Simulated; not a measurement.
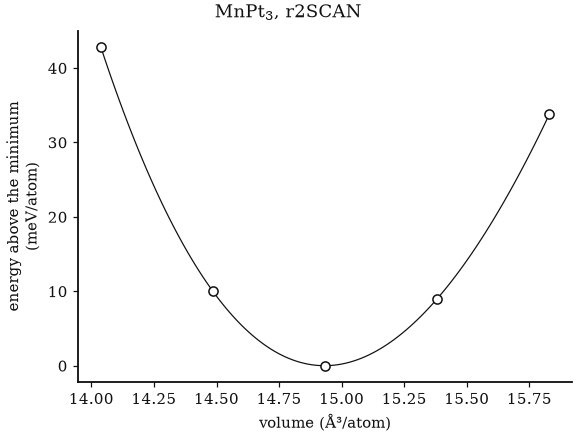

The figure shows the energy above the minimum against volume for MnPt₃, space group Pm-3m (No. 221).

Cell as given: a = 3.909 Å, b = 3.909 Å, c = 3.909 Å, α = 90.00°, β = 90.00°, γ = 90.00°; 4 atoms.

Method: third-order Birch-Murnaghan fit to density functional energies at scaled volumes of the given relaxed cell, shape and atoms relaxed at each volume (as far as symmetry leaves them free); energies count from the fitted minimum; plane waves with PAW datasets, Γ-centred k mesh. Level: r2SCAN, collinear spin. The state reached is ferromagnetic.

| setting | value |
| --- | --- |
| wave cutoff | 500 eV |
| k mesh | 12×12×12 |
| occupations | Gaussian |
| smearing width | 0.1 eV |

The numbers behind the figure:

```
volume (Å³/atom)  energy above the minimum (meV/atom)
          14.038                                 42.8
          14.486                                 10.0
          14.934                                  0.0
          15.382                                  9.0
          15.830                                 33.8
```

Limits of the calculation: state may not be the lowest.

Wall-clock times with 4 atoms in the input, where recorded: r2SCAN single point (4 runs), 1.7 to 1.9 min each; r2SCAN cell relaxation, 5.4 min. They ran on one thread of Intel Xeon Platinum 8259CL (Skylake/Cascade Lake). The times give a sense of scale, and aren't a controlled comparison. The hosts were shared with other jobs. The program was a development build.
